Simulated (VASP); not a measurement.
System: BaC₂, space group I4/mmm (No. 139), 3 atoms in the primitive cell; a = 4.407 Å, c = 7.269 Å (tetragonal axes). Starting point: PBEsol, VASP PAW PBE potentials, release 64 (Ba_sv_GW, C_GW), no spin polarisation, no spin-orbit coupling, 4×4×4 k mesh, 500 eV cutoff, Gaussian smearing of 0.01 eV (VASP). Many-body step: G0W0 with GW iterations 1, cutoff of the response function 150 eV, frequency points 50 and empty bands 294.

In PBEsol the smallest gap over these k points is 1.55 eV, with direct gaps of 2.24 eV at X, 2.94 eV at Z and 4.56 eV at N.

Q: What does G0W0 give?

A: Over the k points that were corrected, the smallest gap goes from 1.55 eV in PBEsol (N to X) to 3.41 eV in G0W0 (N to X), a change of +1.86 eV (+120 %). Counted from the valence top, the lowest empty level moves by +1.86 eV at X, +1.83 eV at Z and +2.14 eV at N; over the 13 points that were corrected the shifts run from +1.83 to +2.14 eV: a spread of 0.31 eV on a mean of 1.97 eV, so one scissor shift describes this level only roughly. Down to 3.4 eV under the top, the filled levels keep their spacing within a few percent.

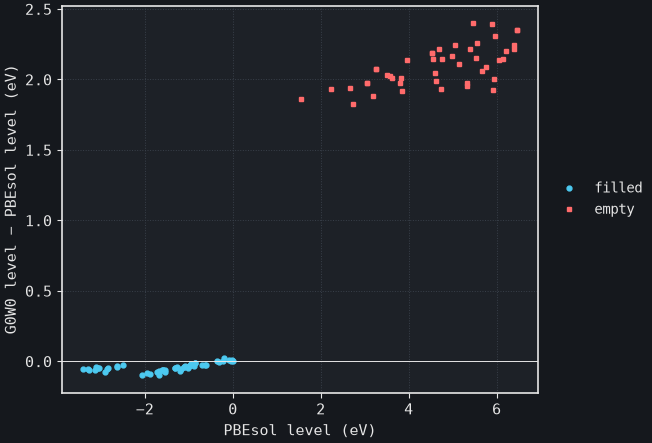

Change of each level from PBEsol to G0W0 against its PBEsol energy, both sets counted from their own valence top.

| k point | PBEsol direct gap (eV) | G0W0 direct gap (eV) |
| --- | --- | --- |
| X | 2.24 | 4.13 |
| Z | 2.94 | 4.75 |
| N | 4.56 | 6.70 |

The k mesh is coarse (spacing up to 0.50 Å⁻¹), so the values aren't converged. Bands, screening cutoff and mesh are small and nothing is extrapolated, so the quasiparticle values aren't converged. The PAW data sets were made with another functional. Spin-orbit coupling is left out, which matters for Ba. The cell comes from a database of computed structures, and whether it is the stable form of this composition wasn't checked.

Cost: the VASP run behind this (3 atoms in its input) took 4.9 min (wall time) on 4 MPI ranks of Intel Xeon Platinum 8488C (Sapphire Rapids). Launch command: `mpirun -np 4 vasp_std > vasp.out`. The host was shared, so the time is rough.
